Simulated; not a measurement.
Cell and atoms:

```yaml
crystal:
  lattice:
    - [6.34874, 0.00000, 0.00000]
    - [0.00000, 6.34874, 0.00000]
    - [0.00000, 0.00000, 9.26068]
  atoms:
    - { symbol: K, position: [0.50000, 0.50000, 0.00000] }
    - { symbol: Rb, position: [0.00000, 0.50000, 0.25000] }
    - { symbol: Rb, position: [0.50000, 0.00000, 0.25000] }
    - { symbol: In, position: [0.00000, 0.00000, 0.00000] }
    - { symbol: F, position: [0.83956, 0.28525, 0.00000] }
    - { symbol: F, position: [0.71475, 0.83956, 0.00000] }
    - { symbol: F, position: [0.16044, 0.71475, 0.00000] }
    - { symbol: F, position: [0.28525, 0.16044, 0.00000] }
    - { symbol: F, position: [0.00000, 0.00000, 0.22521] }
    - { symbol: F, position: [0.50000, 0.50000, 0.27479] }
    - { symbol: K, position: [0.00000, 0.00000, 0.50000] }
    - { symbol: Rb, position: [0.50000, 0.00000, 0.75000] }
    - { symbol: Rb, position: [0.00000, 0.50000, 0.75000] }
    - { symbol: In, position: [0.50000, 0.50000, 0.50000] }
    - { symbol: F, position: [0.33956, 0.78525, 0.50000] }
    - { symbol: F, position: [0.21475, 0.33956, 0.50000] }
    - { symbol: F, position: [0.66044, 0.21475, 0.50000] }
    - { symbol: F, position: [0.78525, 0.66044, 0.50000] }
    - { symbol: F, position: [0.50000, 0.50000, 0.72521] }
    - { symbol: F, position: [0.00000, 0.00000, 0.77479] }
```

Question: What crystal do these data define?

Answer: The formula is KRb2InF6. The symmetry is that of I4/m (No. 87), on a body-centred tetragonal lattice. With Z = 2, the cell contains 2 K, 4 Rb, 2 In, 12 F. The numbers of neighbours within bonding distance are K 6, Rb 8, In 6 and F 4 to 6 (mean 4.7).

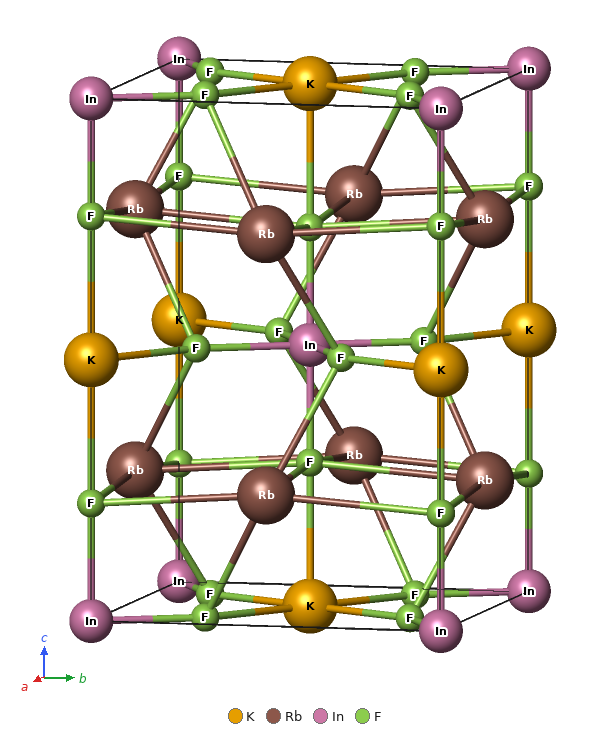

Drawn in the ball-and-stick manner and seen slightly off an axis. The conventional unit cell is outlined; an atom on or near a face, edge or corner is repeated at each equivalent position.

The structure comes from a measured structure from the Crystallography Open Database. What is shown is the relaxed result from DFT, r2SCAN, plane waves, PAW.

Run time: the r2SCAN relaxation behind this (10 atoms in its input) took 58 s of wall time on 2 threads of AMD EPYC 7R13 (Zen 3), with a peak memory of 1.3 GiB. The command was `dft run input.yaml --threads 2 --pin off --max-ram 18432MiB --backend cpu --events-out ev --progress --plain --runs-dir out`. The host was shared, so the time is rough. The program was a development build.
